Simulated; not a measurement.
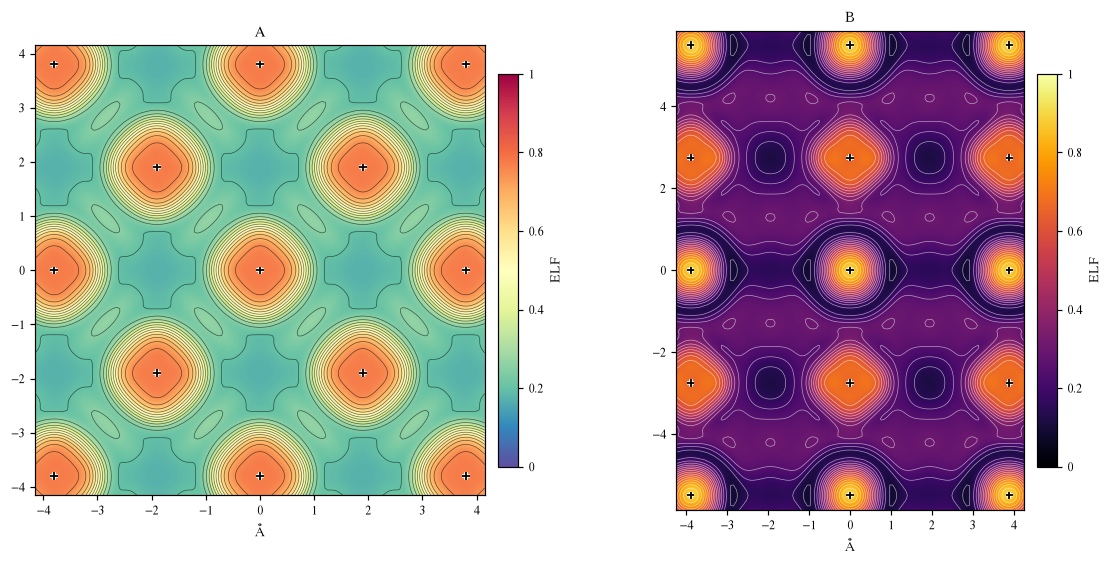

The ELF of 2 systems, each on a plane through atoms (crosses mark nuclei in the plane).

Level of theory: DFT r2SCAN, scalar-relativistic, plane waves, PAW.

System 1: FePt3, the (101) plane of the conventional cell. Space group Pm-3m; spin-polarised.

```
Fe Pt
1.0
     3.88916    0.00000    0.00000
     0.00000    3.88916    0.00000
     0.00000    0.00000    3.88916
Fe Pt
1 3
Direct
  0.00000 0.00000 0.00000
  0.00000 0.50000 0.50000
  0.50000 0.00000 0.50000
  0.50000 0.50000 0.00000
```

System 2: Rh, the (010) plane of the conventional cell. Space group Fm-3m; computed without spin polarisation.

Q: Which map belongs to which system?

A: Panel A is system 2, Rh: the plane holds Rh. Rh–Rh (2.69 Å): the ELF is about 0.25 at the midpoint: no shared electron pair shows on this line. Panel B is system 1, FePt3: the plane holds Fe and Pt. Fe–Pt (2.75 Å): the ELF is about 0.30 at the midpoint (no shared electron pair shows on this line).

Of two timed runs behind this (r2SCAN cell relaxation), the shorter took 9.6 s of wall time and the longer 3.4 min, on 1 to 2 threads of Arm Neoverse V2 or Intel Xeon 6975P-C (Granite Rapids). The hosts were shared with other jobs. The program was a development build.
